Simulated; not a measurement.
Geometry relaxation, with input and output: Al₂₄TeN₂₃ (part 5 of 5)

Continued. System: Al₂₄TeN₂₃ (defect cell, 48 atoms in the cell). Method: DFT, PBE, plane-wave PAW, default files, scalar-relativistic, spin-polarised; cutoff 420 eV, 3×4×2 k-mesh, Fermi–Dirac smearing of 0.01 eV, collinear spins. The structure derives from an entry of the Crystallography Open Database. It belongs to a series of runs on one base structure; here: Te on a N site, charge +0, ions relaxed.

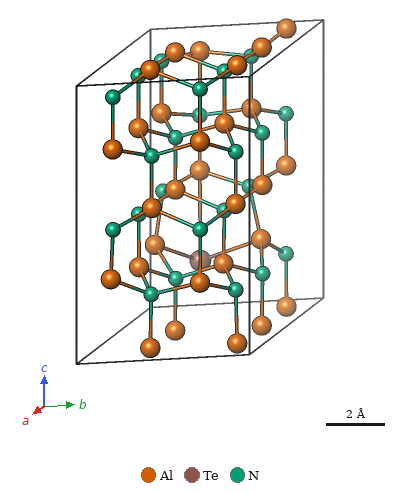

Fig. 1: The geometry at step 9 of the log (ball-and-stick view of the cell of the calculation, seen slightly off an axis).

Trajectory as extended XYZ, continued
```
48
Lattice="9.3390 0.0000 0.0000 -3.1130 5.3919 0.0000 0.0000 0.0000 9.9620" Properties=species:S:1:pos:R:3:forces:R:3 step=9 energy=-28768.41111
Al   -0.0061    1.7959   -0.6728    0.0084   0.0030   0.0168
Al   -0.0199    1.7860    5.0143    0.0064   0.0045   0.0102
Al   -1.5431    4.5000   -0.0249    0.0080   0.0042  -0.0074
Al   -1.5785    4.4785    5.0227    0.0053   0.0014   0.0117
Al    3.0998    1.7900   -0.0398   -0.0005   0.0043  -0.0055
Al    3.1473    1.8099    5.0201   -0.0047  -0.0016   0.0005
Al    1.5564    4.4927   -0.0280    0.0033  -0.0028  -0.0087
Al    1.6032    4.5261    5.0174   -0.0058  -0.0028   0.0043
Al    6.2220    1.7855    0.0131   -0.0135   0.0018  -0.0057
Al    6.2038    1.8376    5.0229    0.0009   0.0004  -0.0052
Al    4.6565    4.4943    0.0083   -0.0101  -0.0164  -0.0141
Al    4.6701    4.4385    5.0028    0.0021   0.0005   0.0023
Al    1.9339    0.7151    2.7078   -0.0035   0.0199   0.0015
Al    1.6178    0.8622    7.3648    0.0021  -0.0125   0.0024
Al    0.0644    4.0349    2.7106    0.0061  -0.0174   0.0020
Al    0.0112    3.6714    7.3635   -0.0071   0.0090   0.0008
Al    4.6148    0.9128    2.5032    0.0119   0.0102   0.0050
Al    4.6812    0.9141    7.4982    0.0007  -0.0038   0.0034
Al    3.0886    3.5407    2.4642   -0.0055  -0.0114   0.0002
Al    3.1197    3.5883    7.4923   -0.0019   0.0027   0.0070
Al    7.4238    0.6954    2.6673   -0.0106   0.0182   0.0130
Al    7.6978    0.8445    7.3872   -0.0033  -0.0027   0.0038
Al    6.2330    3.5980    2.4688   -0.0023  -0.0205   0.0058
Al    6.2168    3.5906    7.5158    0.0058   0.0045   0.0083
Te    0.0077    1.8152    1.7943    0.0097   0.0120   0.0021
N    -0.0178    1.7880    6.9892   -0.0047  -0.0028  -0.0104
N    -1.5765    4.4732    1.8602    0.0099   0.0006  -0.0008
N    -1.5981    4.4657    6.8732    0.0065   0.0041   0.0058
N     3.1517    1.8225    1.8347   -0.0012   0.0113   0.0133
N     3.1478    1.8126    6.8838   -0.0008   0.0005  -0.0031
N     1.6574    4.5520    1.8593   -0.0011  -0.0081   0.0057
N     1.6065    4.5253    6.8832   -0.0008  -0.0006   0.0001
N     6.1470    1.7973    1.9165    0.0029   0.0070   0.0133
N     6.2011    1.8268    6.8883    0.0061  -0.0087   0.0018
N     4.6273    4.4290    1.9133   -0.0082  -0.0184   0.0011
N     4.6709    4.4463    6.8735   -0.0044   0.0091   0.0025
N     1.5646    0.9041    4.5629    0.0121   0.0058  -0.0075
N     1.6107    0.8639    9.2308   -0.0018  -0.0001  -0.0066
N     0.0200    3.6037    4.5666    0.0079   0.0069  -0.0060
N     0.0076    3.6654    9.2337   -0.0011   0.0000  -0.0045
N     4.6972    0.9238    4.4184   -0.0056   0.0009  -0.0066
N     4.6705    0.9039    9.3705    0.0097   0.0037  -0.0039
N     3.1089    3.5831    4.3759   -0.0017  -0.0058  -0.0102
N     3.1106    3.5884    9.3630    0.0088   0.0060   0.0025
N     7.7303    0.8638    4.5157   -0.0078   0.0013  -0.0059
N     7.7090    0.8535    9.2605   -0.0040  -0.0008  -0.0190
N     6.2349    3.6025    4.3755   -0.0131  -0.0116  -0.0084
N     6.2205    3.5922    9.4004   -0.0095  -0.0053  -0.0072
```

Results in brief

- outcome: converged
- electrons treated: 203
- free energy: −28768.4111 eV
- Fermi energy: 11.363 eV
- gap on the k-point mesh: 0.61 eV
- net moment of the cell: 1.00 μB
- integrated absolute moment: 1.05 μB
- pressure: 13.66 GPa
- final volume: 501.63 Å³
- field gradient V_zz (10²¹ V/m²): Al 4.32, Al 2.44, Al −0.71, Al −0.45, Al 0.60, Al 0.37, Al 0.79, Al 0.47 (the first 8 of 48 sites)
- largest force (length of the vector) at the end: 0.025 eV/Å
- hardware: 4 threads of Arm Neoverse V2, 24 GiB of memory available, shared host
- wall time: 7.9 min (CPU time 31 min)
- peak memory: 3 GiB

Remarks

The program warns: the field gradients leave out spin–orbit coupling; the SCF threshold is looser than advised for the printed stress.
